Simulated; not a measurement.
# Be16CuC8 (cell with a defect): what the fields show

Input

```
crystal:
  lattice:
    - [0.0, 4.3283951478, -4.3283951478]
    - [4.3283951478, 4.3283951478, 0.0]
    - [4.3283951478, 0.0, -4.3283951478]
  atoms:
    - { symbol: Be, position: [0.125, 0.125, 0.125] }
    - { symbol: Be, position: [0.125, 0.625, 0.125] }
    - { symbol: Be, position: [0.625, 0.125, 0.125] }
    - { symbol: Be, position: [0.625, 0.625, 0.125] }
    - { symbol: Be, position: [0.125, 0.125, 0.625] }
    - { symbol: Be, position: [0.125, 0.625, 0.625] }
    - { symbol: Be, position: [0.625, 0.125, 0.625] }
    - { symbol: Be, position: [0.625, 0.625, 0.625] }
    - { symbol: Be, position: [0.375, 0.375, 0.375] }
    - { symbol: Be, position: [0.375, 0.875, 0.375] }
    - { symbol: Be, position: [0.875, 0.375, 0.375] }
    - { symbol: Be, position: [0.875, 0.875, 0.375] }
    - { symbol: Be, position: [0.375, 0.375, 0.875] }
    - { symbol: Be, position: [0.375, 0.875, 0.875] }
    - { symbol: Be, position: [0.875, 0.375, 0.875] }
    - { symbol: Be, position: [0.875, 0.875, 0.875] }
    - { symbol: C, position: [0.5, 0.5, 0.0] }
    - { symbol: C, position: [0.5, 0.0, 0.0] }
    - { symbol: C, position: [1.0, 0.5, 0.0] }
    - { symbol: C, position: [1.0, 0.0, 0.0] }
    - { symbol: C, position: [0.5, 0.5, 0.5] }
    - { symbol: C, position: [0.5, 0.0, 0.5] }
    - { symbol: C, position: [1.0, 0.5, 0.5] }
    - { symbol: C, position: [1.0, 0.0, 0.5] }
    - { symbol: Cu, position: [0.7476353023, 0.7482158848, 0.7552986775], spin: 1.0 }
basis:
  ecutwfc: 420
  xc_grid: 2
kpoints:
  mp_grid: { grid: [3, 3, 3], shift: [0.0, 0.0, 0.0] }
hamiltonian:
  xc: pbe
scf:
  occupations: { method: gaussian, width: 0.02 }
output:
  forces: true
  stress: false
  eigenvalues: true
  populations: true
  write_density: true
  write_potential: true
  elf: true
  volumetric_format: npy
magnetization:
  spin_polarized: true
relax:
  adjacent_minimum: "off"
  f_tol: 0.02
  max_steps: 60
```

Run with:

```sh
dft run input.yaml --threads 4 --pin off --max-ram 8192MiB --backend cpu --events-out ev --progress --plain --runs-dir out
```

The fields are those of the relaxed geometry.

Spin-polarised.

These are results of an electronic-structure code, DFT PBE, scalar-relativistic, plane waves, PAW, not measurements.

In a PAW calculation such maps are meaningful between the atoms, not at the nuclei.

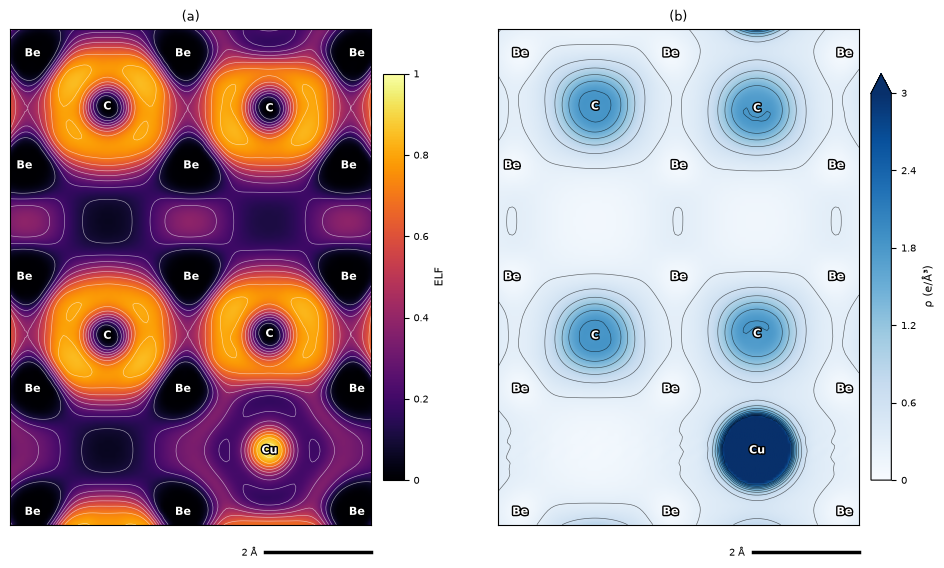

Figure 1. (a) ELF; (b) valence charge density (pseudo) on the (101̄) plane of the calculation cell.

> Interpret the plot.

- Atoms in the plane: Be, C and Cu.
- Be–C (1.74 Å): the density is about 0.77 e/Å³ at the midpoint; the ELF peaks at about 0.85 in the valence shell of C, 0.8 Å from its nucleus, and is about 0.85 at the midpoint.
- Be–Cu (2.01 Å): ρ at the midpoint is about 0.5 e/Å³; the ELF is about 0.25 at the midpoint; no localised pair shows between them.
- Cu–C (2.20 Å): ρ at the midpoint is about 0.51 e/Å³; the ELF peaks at about 0.70 in the valence shell of C, 0.7 Å from its nucleus, and is about 0.25 at the midpoint.
- Be–C (1.84 Å): ρ is about 0.66 e/Å³ halfway; the ELF peaks at about 0.85 in the valence shell of C, 0.8 Å from its nucleus, and is about 0.80 at the midpoint.
- Be–C (1.93 Å): ρ at the midpoint is about 0.58 e/Å³; the ELF peaks at about 0.80 in the valence shell of C, 0.8 Å from its nucleus, and is about 0.80 at the midpoint.
- Between the atoms the lowest density in this plane is 0.06 e/Å³.
- The features right at Cu lie inside the PAW spheres, where the map follows smoothed inner orbitals and isn't to be read closely.

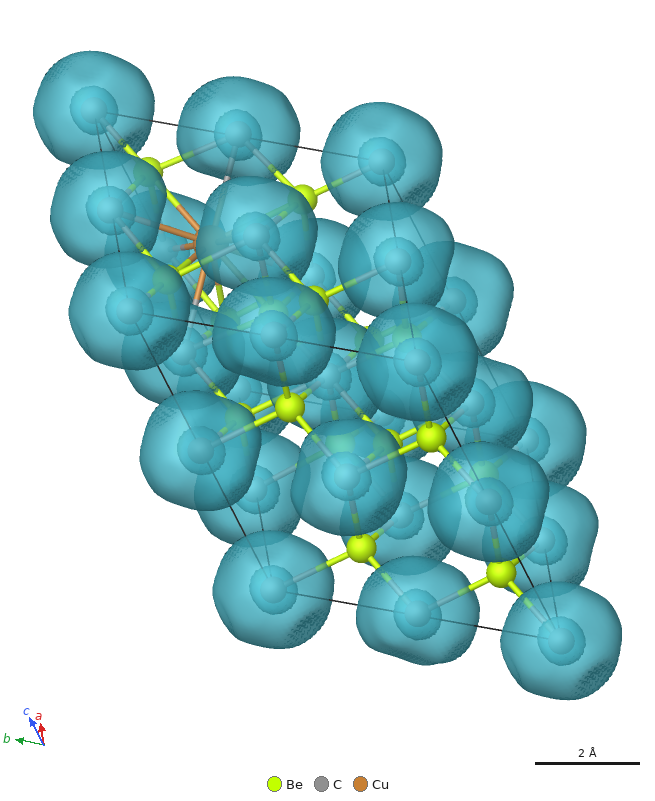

Figure 2. Isosurface of the ELF at 0.6 (cyan), seen at an oblique angle. Core shells and regions of very low density are left out. Sticks mark near contacts.

> Where are the electrons localised?

The surface consists of eight regions wrapped around C (the valence shell of each), counted in one cell of 25 atoms. Any copies at cell faces, edges or corners count once.

> Does the calculation make it a metal, or give it a gap?

It has no gap at the Fermi level in this calculation.

Cost: the PBE relaxation behind this (25 atoms in its input) took 2 min on 4 threads of Arm Neoverse V1, with a peak memory of 0.74 GiB. The host was shared, so the time is rough. The program was a development build.
